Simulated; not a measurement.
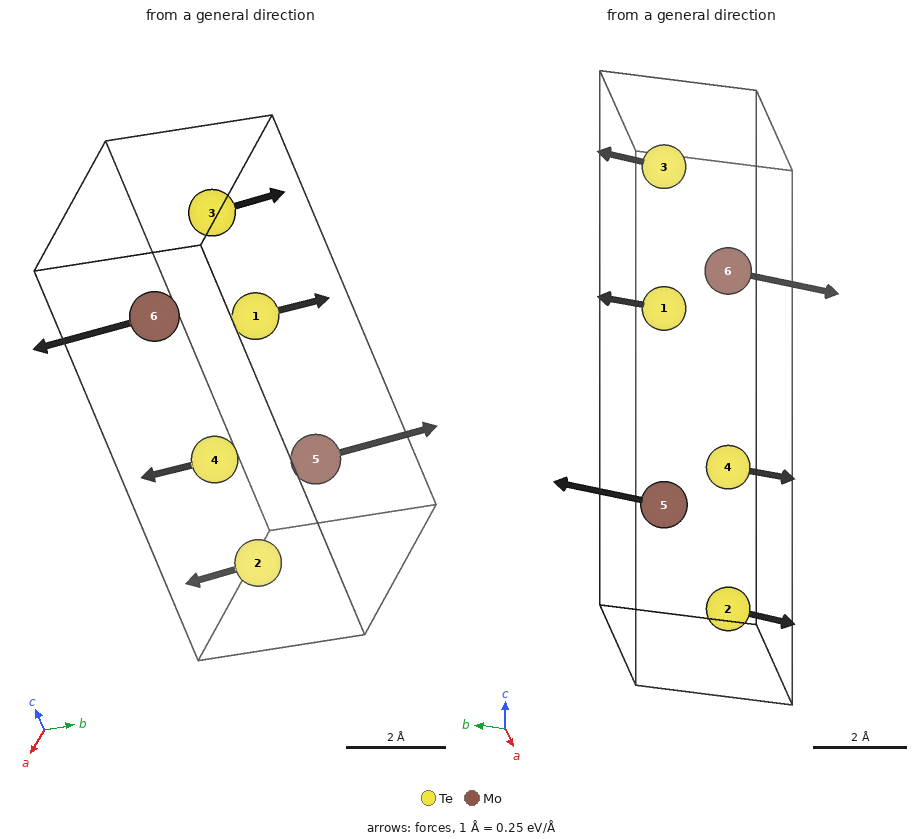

The structure above is drawn in spheres-only style and viewed from two general directions. The cell (the run's own, in a reduced setting) is outlined; an atom on or near a face, edge or corner is repeated at each equivalent position. The arrows are the computed forces on the atoms.

System: Te$_{2}$Mo. Level of theory and settings: DFT PBE+D3(BJ), scalar-relativistic, plane waves, PAW, cutoff 420 eV, k-points about 0.23 Å⁻¹ apart, Gaussian smearing of 0.05 eV, no spin polarisation.

> Could this be the end point of a relaxation?

No. The atoms still feel forces of up to about 0.53 eV/Å, far above a usual threshold of 0.01 to 0.03 eV/Å.

> Which atom carries the strongest force?

Mo5 and Mo6, about 0.53 eV/Å.

> List the mean force on each species.

Mean magnitudes: about Te 0.28 eV/Å, Mo 0.53 eV/Å.

Origin of the cell: a structure as deposited in the Crystallography Open Database. The cell was then strained or its atoms displaced on purpose. It was the input of a calculation with the program.

Run time: the PBE+D3(BJ) single point behind this (6 atoms in its input) took 61 s on one thread of Intel Xeon Platinum 8259CL (Skylake/Cascade Lake), with a peak memory of 0.98 GiB. The host was shared, so the time is rough. The program was a development build.
